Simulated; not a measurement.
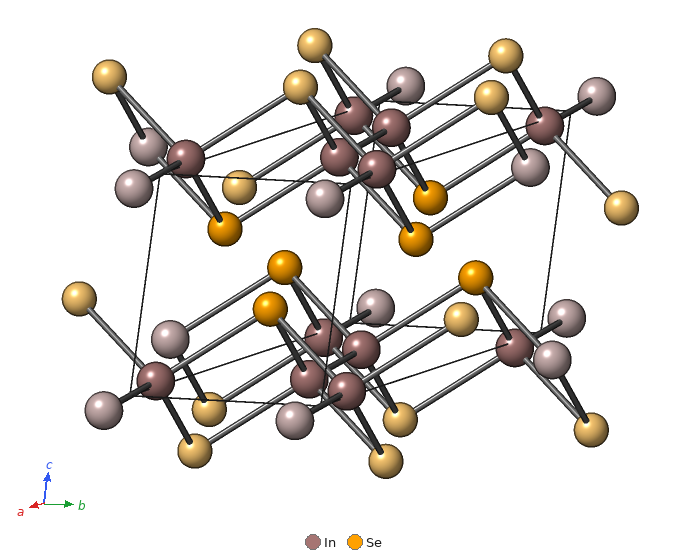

We look at a ball-and-stick model of the crystal slightly off an axis. The frame is the conventional unit cell; atoms at its boundary are shown with their periodic copies. Atoms outside the box are added where they are bonded to one inside, in fainter colours. Cell: a = 11.75 Å, b = 4.11 Å, c = 4.56 Å, α = 90.00°, β = 110.64°, γ = 90.00°.

Origin of the cell: a structure as deposited in the Crystallography Open Database. Earlier steps of the study may have refined or changed the cell and positions. The program was used for an electronic-structure calculation on it.

> Describe the crystal.

This is InSe. The space group is C2/m (No. 12); the lattice is base-centred monoclinic. The cell has 8 atoms, namely 4 In, 4 Se. Each In atom has three Se and one In (about 2.7 Å to Se, 2.8 Å to In) around it. Se bonds to three In in a trigonal pyramidal arrangement at about 2.7 Å. The contacts within bonding distance build InSe layers parallel to (001).

Method used: DFT PBEsol, scalar-relativistic, plane waves, PAW. It ran with a basis cut at 420 eV, k-points about 0.25 Å⁻¹ apart, Gaussian smearing of 0.02 eV, no spin polarisation.

> Does it come out as a metal, or with a gap?

A semiconductor at this level, with a gap of 0.69 eV, indirect.

> List the Bader charges.

In +0.73 e; Se -0.73 e.

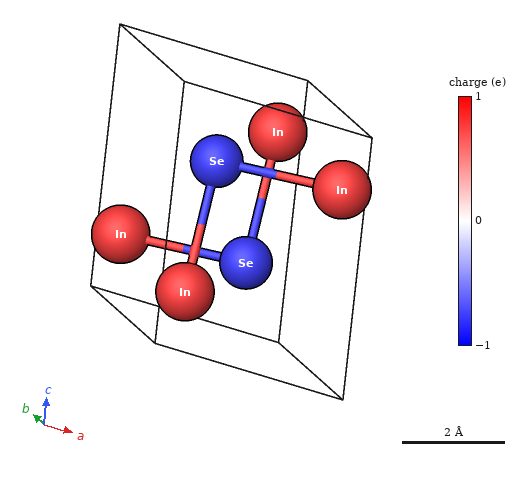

The atoms coloured by those charges. The run's cell of 4 atoms is drawn in a reduced setting, so axes and origin can differ from the first picture.

> Is this the optimised geometry for these settings?

Yes. All forces vanish to within 0.01 eV/Å. The pressure is 0.0 GPa, close to zero.

Timing: the PBEsol single point behind this (4 atoms in its input) took 2.8 min on one thread of Intel Xeon Platinum 8259CL (Skylake/Cascade Lake), with a peak memory of 1 GiB. Launch command: `dft run input.yaml --threads 1 --pin off --max-ram 2560MiB --backend cpu --events-out ev --progress --plain --runs-dir out`. The host was shared, so the time is rough. The program was a development build.
